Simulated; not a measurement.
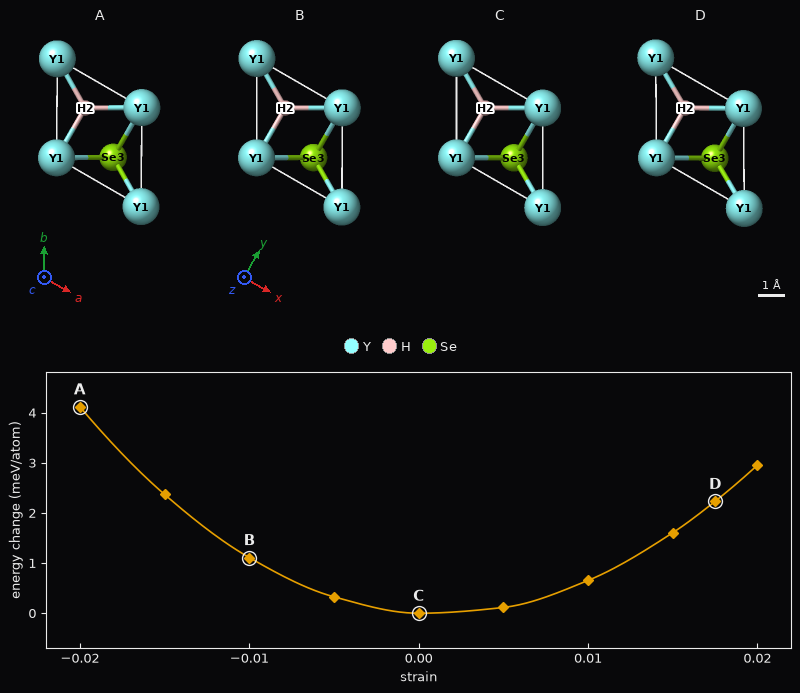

A crystal of YHSe (P-6m2): the cell is strained along x alone, with the atoms kept at their fractional coordinates. x, y and z are the Cartesian axes of the input. The lettered frames are marked on the plot. A ball-and-stick model of the cell of the calculation, seen along the c axis.

Theory: DFT PBE, scalar-relativistic, plane waves, PAW. (plane-wave cutoff 420 eV; k-point mesh 9 × 9 × 8; occupations gaussian; smearing width 0.05 eV; no spin polarisation). Energies (free energies at the smearing named) are counted from the cell as listed in its source, which wasn't relaxed.

### Describe the profile.

Of the computed points the lowest is at the strain 0.00, 0.00 meV/atom. The curvature at zero strain, (1/V) d²E/dε², is about 170 GPa; it is C₁₁ with clamped ions. The distortion takes the space group from P-6m2 to Amm2. At the strain −0.02 the cell of the drawing goes a 3.841 → 3.764 Å, b 3.841 → 3.822 Å, γ 120.0° → 119.5°.

The computed points:

```csv
strain,energy change (meV/atom)
−0.0200,4.12
−0.0150,2.37
−0.0100,1.11
−0.0050,0.33
0.0000,0.00
0.0050,0.12
0.0100,0.65
0.0150,1.61
0.0175,2.23
0.0200,2.95
```

Run times: 10 of the runs behind this (PBE single point; inputs of 3 atoms) took 2.6 to 6.7 s of wall time each (median 4.8 s), on one thread (processor not recorded). The program was a development build.
